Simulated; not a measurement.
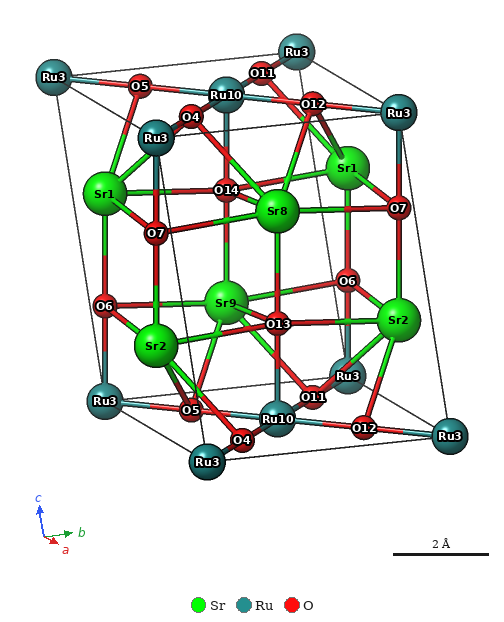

**Figure 1.** The structure as given in the input (ball-and-stick view of the reduced cell, seen slightly off an axis; atoms are numbered from 1 in the order of the input).

Sr₂RuO₄: geometry relaxation (part 1 of 3)

The run: geometry relaxation of Sr₂RuO₄ (14 atoms in the cell). Method and program: DFT PBE+U, scalar-relativistic, plane waves, PAW, Ueff = 2.5 eV on Ru d, spin-polarised.

The structure derives from an entry of the Crystallography Open Database. Figures and captions count atoms from 1; the log counts them from 0 in places.

**Input file**
```yaml
crystal:
  lattice:
    - [1.9610788781, -1.9610788782, -6.3850774872]
    - [1.9610788781, -1.9610788779, 6.3850774873]
    - [-3.9221577561, -3.9221577563, 1.0e-10]
  atoms:
    - { symbol: Sr, position: [-0.3536399431, 0.3536399431, 0.0] }
    - { symbol: Sr, position: [-0.6463600569, 0.6463600569, 0.0] }
    - { symbol: Ru, position: [0.0, 0.0, 0.0], spin: 1.03 }
    - { symbol: O, position: [-0.25, -0.25, -0.25] }
    - { symbol: O, position: [0.25, 0.25, -0.25] }
    - { symbol: O, position: [-0.1622986188, 0.1622986188, 0.0] }
    - { symbol: O, position: [-0.8377013812, 0.8377013812, 0.0] }
    - { symbol: Sr, position: [0.1463600569, 0.8536399431, 0.5] }
    - { symbol: Sr, position: [-0.1463600569, 1.1463600569, 0.5] }
    - { symbol: Ru, position: [0.5, 0.5, 0.5], spin: -1.03 }
    - { symbol: O, position: [0.25, 0.25, 0.25] }
    - { symbol: O, position: [0.75, 0.75, 0.25] }
    - { symbol: O, position: [0.3377013812, 0.6622986188, 0.5] }
    - { symbol: O, position: [-0.3377013812, 1.3377013812, 0.5] }
basis:
  ecutwfc: 420
  ecutrho_ratio: 4
kpoints:
  mp_grid: { grid: [6, 6, 6] }
hamiltonian:
  xc: pbe
  hubbard: { sites: [{ species: Ru, l: d, u_eff: 2.5 }] }
scf:
  occupations: { method: gaussian, width: 0.05 }
  lower_state_search: "off"
output:
  forces: true
  stress: true
  eigenvalues: true
  populations: true
magnetization:
  spin_polarized: true
relax:
  f_tol: 0.01
  max_steps: 40
  cell: { stress_tol: 0.1, fix: [volume] }
checkpoint:
  read: start.run
  write: ck
  compress: false
  write_wavefunctions: false
  write_every: 100000
```

Launched with:
```bash
dft run input.yaml --threads 4 --pin off --max-ram 10240MiB --backend cpu --events-out ev --progress --plain --runs-dir out
```

**Output**
```
Warning: checkpoint.read: spin seed differs: saved 01546604428e…, current 6fd3d485b881…; the loaded state replaces the seed-built initial guess (but the starting_ns of a DFT+U solve that opens without the state's occupation matrices), so the run may converge into the producing seed's basin, or, where the symmetry group that follows from this deck's starting moments and starting_ns does not hold the saved magnetisation, lose that magnetisation at its first build. Where atoms have moved since the state was saved, this difference can also decide whether moments are moved with them. A self-consistent run of this deck without the state starts from its starting moments and, under a DFT+U term, its starting_ns
checkpoint.read: the saved state is not known to keep all of this run's symmetry; the run is made under 2 of its 8 symmetry operations, on 112 k-points of its mesh in the place of 52
Sr: projections on atomic orbitals take those of the free atom [Ar 3d10] 4s2 4p6 5s2, of charge +0.00 (hamiltonian.pseudopotentials.projection_atoms); the dataset's partial waves leave at most 2.8e-6 of an orbital's norm unspanned inside its sphere
Ru: projections on atomic orbitals take those of the free atom [Ar 3d10] 4s2 4p6 4d7 5s1, of charge +0.00 (hamiltonian.pseudopotentials.projection_atoms); the dataset's partial waves leave at most 8.1e-6 of an orbital's norm unspanned inside its sphere
O: projections on atomic orbitals take those of the free atom [He] 2s2 2p4, of charge +0.00 (hamiltonian.pseudopotentials.projection_atoms); the dataset's partial waves leave at most 1.9e-8 of an orbital's norm unspanned inside its sphere
Engine: dft, x86_64-unknown-linux-gnu
Pseudopotentials: kind: paw
Pseudopotential: Sr, paw, valence charge 10, recommended cutoff 420 eV (normal), Sr.paw
Pseudopotential: Ru, paw, valence charge 16, recommended cutoff 420 eV (normal), Ru.paw
Pseudopotential: O, paw, valence charge 6, recommended cutoff 420 eV (normal), O.paw
Functional definition: PBE
  parameter kappa = 0.804
  parameter beta = 0.06672455060314922
  exchange = pbe_x(kappa = kappa, mu = beta*pi^2/3)
  correlation = pbe_c(beta = beta)
Crystal: 14 atoms, lattice volume = 196.447 Å³
Basis set: ecut = 420 eV, 3839 PW (Γ), exchange–correlation on 96×96×80 points (8 copies of the dense FFT grid, shifted against one another)
Bands: 76, of which v1, the nominal top of the filled ones, is band 60 counted from 1 (59 counted from 0)
Symmetry: 2 space group operations
k-points: 112 of 216
Non-local potential: Sr, projectors of the file, l = 0: 3, l = 1: 2, l = 2: 2
Non-local potential: Ru, projectors of the file, l = 0: 3, l = 1: 2, l = 2: 2, l = 3: 1
Non-local potential: O, projectors of the file, l = 0: 2, l = 1: 2, l = 2: 1
PAW form: soft (Blöchl's): semilocal exchange-correlation on the pseudo side does not see the compensation charge
PAW one-centre angular grid: Sr, 110 points (default); XC on 64 Gauss nodes
PAW one-centre angular grid: Ru, 590 points (default); XC on 64 Gauss nodes
PAW one-centre angular grid: O, 110 points (default); XC on 64 Gauss nodes
Initial density: read from a saved state, or passed on in memory by an earlier SCF of this step, an earlier step, the calling program or the single point that the run made first
Stability of the state it starts from, as read at its close in the collinear treatment: not read negative (Ritz values of 1 − χ₀K, real part plus size of imaginary part, from 0.0042 to 0.0074, by its mixing steps under the symmetry group of the SCF that read it); nothing settles its magnetic order
Starting moments: Σ|m| = 2.06 μB on 2 of 14 sites; this step starts from the density that it was given
Initial wavefunctions: pseudopotential atomic-orbital guess
Functional: x = pbe(κ = 0.804, μ = 0.2195149727645171), c = pbe(β = 0.06672455060314922)
iter 1 solved again at ethr=8.59e-7 eV; its pass at ethr=3.10e-3 eV (dr2=1.03e-3 eV) is discarded
SCF iter   1: F=—  HF=-30478.874257 eV  |F-HF|=—  |Δ(HF+E_count)|=         —  Δρ=3.99e-5 (↑3.99e-5 ↓3.99e-5)  dr2=6.25e-6  dr2_m=1.09e-6  M=0.000 μB ∫|m|=3.376 μB  β_m=0.30  ethr=8.59e-7  ⟨swp⟩=4.2  Hψ=130575  notcnv=0
preconditioner: auto → Resta (q_TF=auto, 2.513 Å⁻¹)  ε∞=4.7  [insulator: Δε(μ)=0.366 eV  Ē_g=13.488 eV  σ=0.050 eV  W_gap=1.00  n_scr=50 (ndim 8)  ℏωp=26.0 eV  f_vac=0.020  D(μ)=0.00/eV (n_scr^D=0)  ε∞_Penn≈4.7]
spin=Collinear: Resta preconditioning applied to the charge; magnetization (m = ρ↑ − ρ↓) channel mixes plain (no charge-response kernel on spin).
SCF iter   2: F=—  HF=-30478.874186 eV  |F-HF|=—  |Δ(HF+E_count)|=   7.08e-5  Δρ=2.38e-5 (↑2.38e-5 ↓2.38e-5)  dr2=7.33e-7  dr2_m=5.90e-7  M=-0.000 μB ∫|m|=3.376 μB  β_m=0.41  ethr=5.21e-9  ⟨swp⟩=2.4  Hψ=30798  notcnv=0
SCF iter   3: F=—  HF=-30478.874186 eV  |F-HF|=—  |Δ(HF+E_count)|=   5.29e-7  Δρ=1.35e-5 (↑1.35e-5 ↓1.34e-5)  dr2=1.74e-7  dr2_m=2.25e-7  M=0.000 μB ∫|m|=3.375 μB  β_m=0.62  ethr=8.33e-11  ⟨swp⟩=10.6  Hψ=85644  notcnv=0
iter 4 did not close the SCF: its close was put off for a magnetic moment that had not settled (scf_convergence_deferred on its scf_iter line)
SCF iter   4: F=-30478.874187 eV  HF=-30478.874187 eV  |F-HF|=7.98e-9  |Δ(HF+E_count)|=   3.32e-7  Δρ=3.10e-6 (↑3.00e-6 ↓3.10e-6)  dr2=1.33e-8  dr2_m=9.16e-9  M=-0.000 μB ∫|m|=3.375 μB  β_m=0.81  ethr=8.33e-11  ⟨swp⟩=5.5  Hψ=67099  notcnv=0
SCF iter   5: F=-30478.874187 eV  HF=-30478.874187 eV  |F-HF|=1.39e-8  |Δ(HF+E_count)|=   2.39e-8  Δρ=1.98e-6 (↑1.98e-6 ↓1.93e-6)  dr2=1.97e-8  dr2_m=2.12e-9  M=0.000 μB ∫|m|=3.375 μB  ethr=1.11e-11  ⟨swp⟩=2.0  Hψ=54679  notcnv=0
SCF 1 converged in 5 iterations: F = -30478.874187 eV  dr2 = 1.97e-8
  greatest PAW one-centre occupation: 0.999 electrons in one spin orbital (limit 2), on the Ru atom at site 2 (counted from 0), in its partial waves of l = 0
relax step   1: F+E_penalty+E_count = -30478.87418677 eV  Δ(F+E_penalty+E_count) = +0.000e0 eV  max|allowed force component| = 1.062e0 eV/Å  Δτ_max = 0.0000 Å  P = +0.178 GPa  Ω = 196.447 Å³  fix = [volume]  reactions: volume +0.178 GPa  (5 SCF iters, dr2 threshold 1.00e-7 eV, accepted)
Basis set: ecut = 420 eV, 3841 PW (Γ), exchange–correlation on 96×96×80 points (8 copies of the dense FFT grid, shifted against one another)
Initial density: handed on by an earlier stage of this run
Initial wavefunctions: those handed on with the density
iter 1 solved again at ethr=8.28e-5 eV; its pass at ethr=3.10e-3 eV (dr2=9.94e-2 eV) is discarded
SCF iter   1: F=—  HF=-30478.952399 eV  |F-HF|=—  |Δ(HF+E_count)|=         —  Δρ=3.21e-3 (↑3.21e-3 ↓3.21e-3)  dr2=1.02e-1  dr2_m=5.17e-3  M=0.000 μB ∫|m|=3.406 μB  β_m=0.30  ethr=8.28e-5  ⟨swp⟩=3.9  Hψ=82777  notcnv=0  defer=4
preconditioner: auto → Resta (q_TF=auto, 2.513 Å⁻¹)  ε∞=4.7  [insulator: Δε(μ)=0.473 eV  Ē_g=13.461 eV  σ=0.050 eV  W_gap=1.00  n_scr=50 (ndim 8)  ℏωp=26.0 eV  f_vac=0.016  D(μ)=0.00/eV (n_scr^D=0)  ε∞_Penn≈4.7]
spin=Collinear: Resta preconditioning applied to the charge; magnetization (m = ρ↑ − ρ↓) channel mixes plain (no charge-response kernel on spin).
SCF iter   2: F=—  HF=-30478.938252 eV  |F-HF|=—  |Δ(HF+E_count)|=   1.41e-2  Δρ=1.99e-3 (↑1.99e-3 ↓1.99e-3)  dr2=3.71e-2  dr2_m=2.54e-3  M=0.000 μB ∫|m|=3.412 μB  β_m=0.49  ethr=8.28e-5  ⟨swp⟩=1.4  Hψ=17200  notcnv=0  defer=4
SCF iter   3: F=—  HF=-30478.929507 eV  |F-HF|=—  |Δ(HF+E_count)|=   8.74e-3  Δρ=7.89e-4 (↑7.89e-4 ↓7.89e-4)  dr2=5.72e-3  dr2_m=4.23e-4  M=0.000 μB ∫|m|=3.421 μB  β_m=0.50  ethr=3.09e-5  ⟨swp⟩=2.5  Hψ=29587  notcnv=0  defer=26
SCF iter   4: F=—  HF=-30478.928372 eV  |F-HF|=—  |Δ(HF+E_count)|=   1.13e-3  Δρ=3.21e-4 (↑3.21e-4 ↓3.21e-4)  dr2=3.89e-4  dr2_m=5.89e-5  M=0.000 μB ∫|m|=3.428 μB  β_m=0.75  ethr=4.77e-6  ⟨swp⟩=2.1  Hψ=25475  notcnv=0  defer=26
SCF iter   5: F=—  HF=-30478.928361 eV  |F-HF|=—  |Δ(HF+E_count)|=   1.13e-5  Δρ=1.60e-4 (↑1.59e-4 ↓1.60e-4)  dr2=5.28e-5  dr2_m=2.18e-5  M=0.000 μB ∫|m|=3.433 μB  β_m=0.88  ethr=3.24e-7  ⟨swp⟩=2.0  Hψ=29704  notcnv=0  defer=26
SCF iter   6: F=—  HF=-30478.928428 eV  |F-HF|=—  |Δ(HF+E_count)|=   6.65e-5  Δρ=1.44e-4 (↑1.44e-4 ↓1.44e-4)  dr2=5.66e-5  dr2_m=1.61e-5  M=-0.000 μB ∫|m|=3.434 μB  β_m=0.94  ethr=4.40e-8  ⟨swp⟩=2.0  Hψ=30376  notcnv=0  defer=26
SCF iter   7: F=—  HF=-30478.928491 eV  |F-HF|=—  |Δ(HF+E_count)|=   6.39e-5  Δρ=1.22e-4 (↑1.21e-4 ↓1.22e-4)  dr2=4.37e-5  dr2_m=1.20e-5  M=0.000 μB ∫|m|=3.435 μB  β_m=0.64  ethr=4.40e-8  ⟨swp⟩=2.0  Hψ=30400  notcnv=0  defer=28
SCF iter   8: F=—  HF=-30478.928565 eV  |F-HF|=—  |Δ(HF+E_count)|=   7.37e-5  Δρ=8.37e-5 (↑8.27e-5 ↓8.37e-5)  dr2=8.73e-6  dr2_m=7.12e-6  M=-0.000 μB ∫|m|=3.436 μB  β_m=0.48  ethr=3.64e-8  ⟨swp⟩=2.0  Hψ=30352  notcnv=0  defer=28
SCF iter   9: F=—  HF=-30478.928638 eV  |F-HF|=—  |Δ(HF+E_count)|=   7.25e-5  Δρ=5.68e-5 (↑5.68e-5 ↓5.17e-5)  dr2=5.93e-6  dr2_m=2.88e-6  M=0.000 μB ∫|m|=3.436 μB  β_m=0.80  ethr=7.28e-9  ⟨swp⟩=3.1  Hψ=42384  notcnv=0  defer=28
SCF iter  10: F=—  HF=-30478.928683 eV  |F-HF|=—  |Δ(HF+E_count)|=   4.51e-5  Δρ=5.06e-5 (↑3.30e-5 ↓5.06e-5)  dr2=1.72e-5  dr2_m=5.93e-7  M=-0.000 μB ∫|m|=3.437 μB  β_m=0.66  ethr=4.94e-9  ⟨swp⟩=3.6  Hψ=43928  notcnv=0  defer=28
iter 11 did not close the SCF: its close was put off for a magnetic moment that had not settled (scf_convergence_deferred on its scf_iter line)
SCF iter  11: F=-30478.928684 eV  HF=-30478.928684 eV  |F-HF|=3.50e-7  |Δ(HF+E_count)|=   1.14e-6  Δρ=1.16e-5 (↑1.14e-5 ↓1.16e-5)  dr2=2.69e-7  dr2_m=1.18e-7  M=-0.000 μB ∫|m|=3.437 μB  β_m=0.83  ethr=1.17e-9  ⟨swp⟩=7.6  Hψ=94282  notcnv=0
iter 12 did not close the SCF: its close was put off until two iterations running show no level that it waits for move by more than its bar (scf_convergence_deferred on its scf_iter line)
SCF iter  12: F=-30478.928684 eV  HF=-30478.928684 eV  |F-HF|=2.13e-7  |Δ(HF+E_count)|=   5.52e-7  Δρ=7.10e-6 (↑7.10e-6 ↓7.03e-6)  dr2=2.81e-7  dr2_m=1.08e-8  M=0.000 μB ∫|m|=3.437 μB  β_m=0.74  ethr=2.24e-10  ⟨swp⟩=2.0  Hψ=50617  notcnv=0
SCF iter  13: F=-30478.928684 eV  HF=-30478.928684 eV  |F-HF|=5.66e-9  |Δ(HF+E_count)|=   2.02e-8  Δρ=2.82e-6 (↑2.82e-6 ↓2.80e-6)  dr2=2.80e-8  dr2_m=3.47e-9  M=0.000 μB ∫|m|=3.437 μB  ethr=2.24e-10  ⟨swp⟩=2.0  Hψ=55264  notcnv=0
SCF 2 converged in 13 iterations: F = -30478.928684 eV  dr2 = 2.80e-8
[... from here on the iterations of each SCF are left out, up to the last one ...]
relax step   2: F+E_penalty+E_count = -30478.92868439 eV  Δ(F+E_penalty+E_count) = -5.450e-2 eV  max|allowed force component| = 4.231e-1 eV/Å  Δτ_max = 0.0382 Å  P = +0.262 GPa  Ω = 196.447 Å³  energy of the carried Pulay correction = -1.012e-16 eV  fix = [volume]  reactions: volume +0.262 GPa  (13 SCF iters, dr2 threshold 1.40e-6 eV, accepted)
Basis set: ecut = 420 eV, 3837 PW (Γ), exchange–correlation on 96×96×80 points (8 copies of the dense FFT grid, shifted against one another)
preconditioner: auto → Resta (q_TF=auto, 2.513 Å⁻¹)  ε∞=4.7  [insulator: Δε(μ)=0.441 eV  Ē_g=13.489 eV  σ=0.050 eV  W_gap=1.00  n_scr=50 (ndim 8)  ℏωp=26.0 eV  f_vac=0.019  D(μ)=0.00/eV (n_scr^D=0)  ε∞_Penn≈4.7]
spin=Collinear: Resta preconditioning applied to the charge; magnetization (m = ρ↑ − ρ↓) channel mixes plain (no charge-response kernel on spin).
SCF 3 converged in 10 iterations: F = -30478.956587 eV  dr2 = 1.16e-7
```

Time and hardware: the PBE+U fixed-volume relaxation behind this (14 atoms in its input) needed 5.8 min (wall time) on 4 threads of AMD EPYC 9R14 (Zen 4), with a peak memory of 2.9 GiB. The host was shared with other jobs. The program was a development build.
